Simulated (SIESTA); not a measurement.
**Al2Pt: 7 runs along one coordinate**

System: Al2Pt (Fm-3m, 3 atoms in the cell).
Method: Kohn-Sham DFT of a periodic cell, PBE, PseudoDojo 0.4 standard, converted to PSML, no spin polarisation (SIESTA 5.4.2).

The 7 runs differ only in the geometry, by an even scaling of the cell at fixed fractional positions. The structure derives from an entry of the Crystallography Open Database.

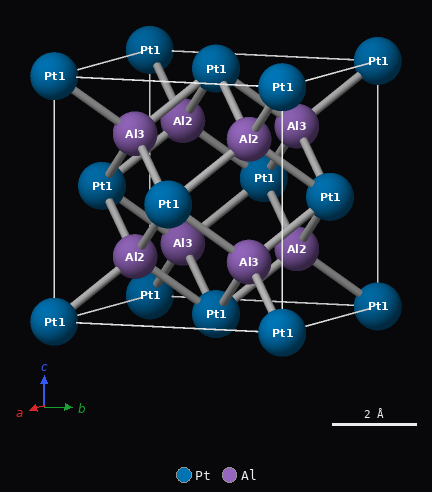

Figure 1. The structure of run 4 (ball-and-stick view of the cell 4 times as large as that of the calculation, set on its symmetry axes, seen slightly off an axis; atoms are numbered from 1 in the order of the input). An atom can appear more than once, as a periodic image.

## Input file of run 4
```
SystemName                      Al2Pt
SystemLabel                     Al2Pt
NumberOfSpecies                 2
NumberOfAtoms                   3
%block ChemicalSpeciesLabel
  1  78 Pt
  2  13 Al
%endblock ChemicalSpeciesLabel

UseStructFile                   true

%block kgrid.MonkhorstPack
    8   0   0  0.0
    0   8   0  0.0
    0   0   8  0.0
%endblock kgrid.MonkhorstPack
XC.Functional                   GGA
XC.Authors                      PBE
PAO.BasisSize                   DZP
PAO.EnergyShift                 0.003 Ry
Mesh.Cutoff                     800 Ry
OccupationFunction              FD
ElectronicTemperature           0.05 eV
MaxSCFIterations                120
SCF.MustConverge                false
SCF.Mixer.Method                Pulay
SCF.Mixer.Weight                0.25
SCF.Mixer.History               8
SCF.DM.Tolerance                5.0e-05
SCF.H.Tolerance                 1.0e-03 eV
WriteForces                     true
Charge.Mulliken                 end
%block PAO.Basis
  Pt 5
  n=5 0 2
    2.732 0.000
  n=6 0 2
    7.326 0.000
  n=5 1 2
    3.260 0.000
  n=6 1 1
    7.326
  n=5 2 2
    5.692 0.000
%endblock PAO.Basis
```

## File Al2Pt.STRUCT_IN of run 4
```
   0.0000000000     2.9550000000     2.9550000000
   2.9550000000     0.0000000000     2.9550000000
   2.9550000000     2.9550000000     0.0000000000
3
1  78    0.0000000000     0.0000000000     0.0000000000
2  13    0.7500000000     0.7500000000     0.7500000000
2  13    0.2500000000     0.2500000000     0.2500000000
```

Command:
```bash
siesta Al2Pt.fdf > Al2Pt.out 2>&1
```

Run 5 differs from it as follows:
```diff
-   0.0000000000     2.9550000000     2.9550000000
-   2.9550000000     0.0000000000     2.9550000000
-   2.9550000000     2.9550000000     0.0000000000
+   0.0000000000     2.9745701068     2.9745701068
+   2.9745701068     0.0000000000     2.9745701068
+   2.9745701068     2.9745701068     0.0000000000
```

## Results, with one run withheld

```tsv
run	volume per atom (Å³)	free energy per atom, from the lowest run given (meV)	pressure (GPa)
1	16.170	56.84	13.71
2	16.514	31.42	10.03
3	16.858	13.73	6.50
4	17.202	3.18	3.43
5	17.546	?	?
6	17.890	0.00	−1.73
7	18.234	6.08	−3.92
```

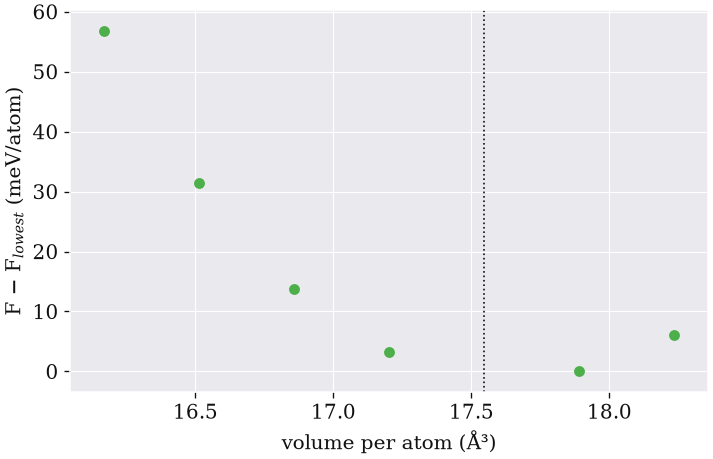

Figure 2. Free energy per atom of the runs given; the dotted line marks run 5.

Estimate the energy of run 5 from the others.

A cubic polynomial in V^(−2/3) (the Birch–Murnaghan form), fitted to the 6 runs given, misses them by at most 0.05 meV per atom. With x = V^(−2/3) − 0.15055 Å⁻², it reads F = 5.1346 + 4404.3 x + 7.502e+05 x² + 2.4503e+06 x³ (meV per atom). At run 5 it gives −1.19 meV per atom, and the run itself gives −1.18. The slope of the fit gives a pressure −dF/dV of 0.69 GPa there, and the run prints 0.71 GPa. The fit has its minimum at 17.640 Å³ per atom, where V d²F/dV² gives 128 GPa: the bulk modulus at this level, since symmetry fixes the shape and the positions.

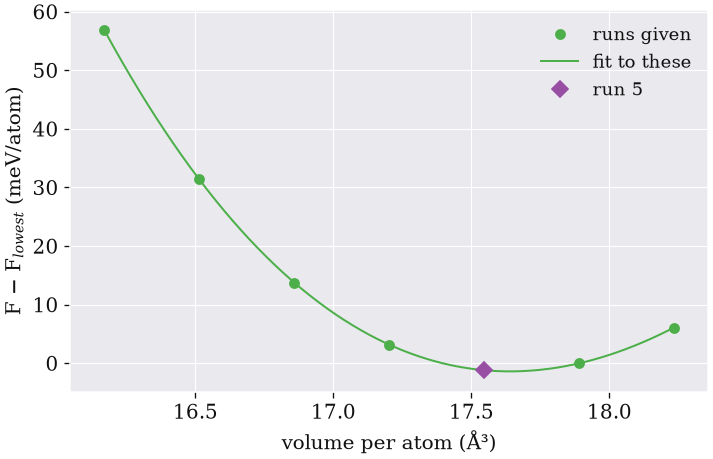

Figure 3. The fit and the withheld run.

## Some lines of the output (run 5)
```
[...]
outcell: Cell volume (Ang**3)        :     52.6384
stepf: Fermi-Dirac step function
siesta: Etot    =     -3674.598683
siesta: FreeEng =     -3674.615768
        iscf     Eharris(eV)        E_KS(eV)     FreeEng(eV)     dDmax    Ef(eV) dHmax(eV)
siesta: E_KS(eV) =            -3681.7575
siesta: E_KS - E_eggbox =     -3681.7575
siesta: Etot    =     -3681.757494
siesta: FreeEng =     -3681.770079
siesta:         Fermi =      -5.193884
siesta: Cell volume =         52.638393 Ang**3
    Orbital volume contribution        =           4.645738 eV
```

Notes: Points of doubt noted for this run: mulliken charges of long orbitals. Spin–orbit coupling is left out, which matters for Pt. With a small basis of atomic orbitals these values can differ much from converged plane-wave results.

Time and hardware: 7 timed runs behind this (PBE single point; inputs of 3 atoms) needed 2.2 to 2.5 min of wall time each (median 2.3 min), on one thread of Arm Neoverse V1. The hosts were shared, so the times are rough.
